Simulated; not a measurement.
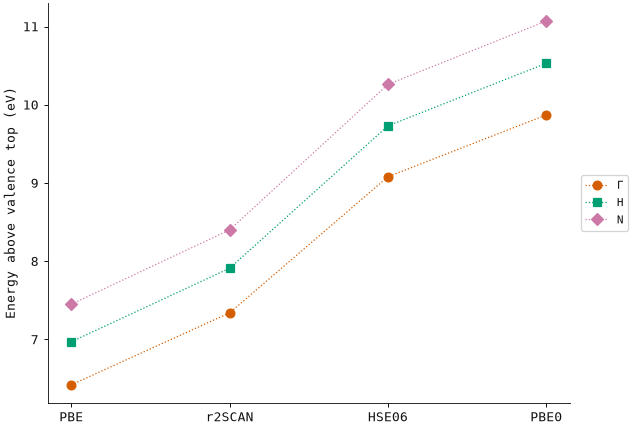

Lowest conduction level at each named k point, counted from the valence-band top at Γ, by several methods on one cell of SF$_{6}$, space group Im-3m (No. 229), 7 atoms in the primitive cell, relaxed with r2SCAN+rVV10; cubic a = 5.704 Å. All runs are without spin-orbit coupling and carry no moments. The cell is at 6 GPa in PBE.

Q: Does HSE06 shift these levels rigidly from PBE?

A: The shifts are +2.66 eV at Γ, +2.76 eV at H and +2.81 eV at N, and at points that aren't plotted +2.87 eV (P): over the named points that both runs hold, a spread of 0.21 eV on a mean of 2.78 eV, so one shift describes them only roughly.

Q: How do the methods rank at Γ?

A: From low to high: PBE 6.42, r2SCAN 7.34, HSE06 9.08, PBE0 9.87 eV.

Q: Do the methods agree on which of these conduction levels is lowest?

A: Yes: all put it at Γ.

```
method  program  Γ (eV)  H (eV)  N (eV)
   PBE  unnamed    6.42    6.97    7.45
r2SCAN  unnamed    7.34    7.91    8.40
 HSE06  unnamed    9.08    9.73   10.26
  PBE0  unnamed    9.87   10.53   11.07
```

Settings. PBE: built-in PAW set, 6×6×6 k mesh, 420 eV cutoff, Fermi-Dirac smearing of 0.02 eV. r2SCAN: built-in PAW set, 6×6×6 k mesh, 500 eV cutoff, fixed occupations. HSE06: built-in PAW set, 4×4×4 k mesh, 420 eV cutoff, fixed occupations. PBE0: built-in PAW set, 4×4×4 k mesh, 420 eV cutoff, fixed occupations.

The cell comes from a database of computed structures, and whether it is the stable form of this composition wasn't checked. r2SCAN, HSE06 and PBE0: the PAW data sets were made with another functional. LDA, GGA and most meta-GGA functionals understate gaps.

Wall times with 7 atoms in the input: PBE band structure, 2.5 s; r2SCAN single point, 3.5 s; HSE06 single point, 25 s; PBE0 single point, 25 s. They ran on 4 threads of Arm Neoverse V1. Launch command: `dft run input.yaml --threads 4 --pin off --max-ram 5529MiB --backend cpu --events-out ev --progress --plain --runs-dir out`. This isn't a like-for-like benchmark. The hosts were shared, and the program was a development build.
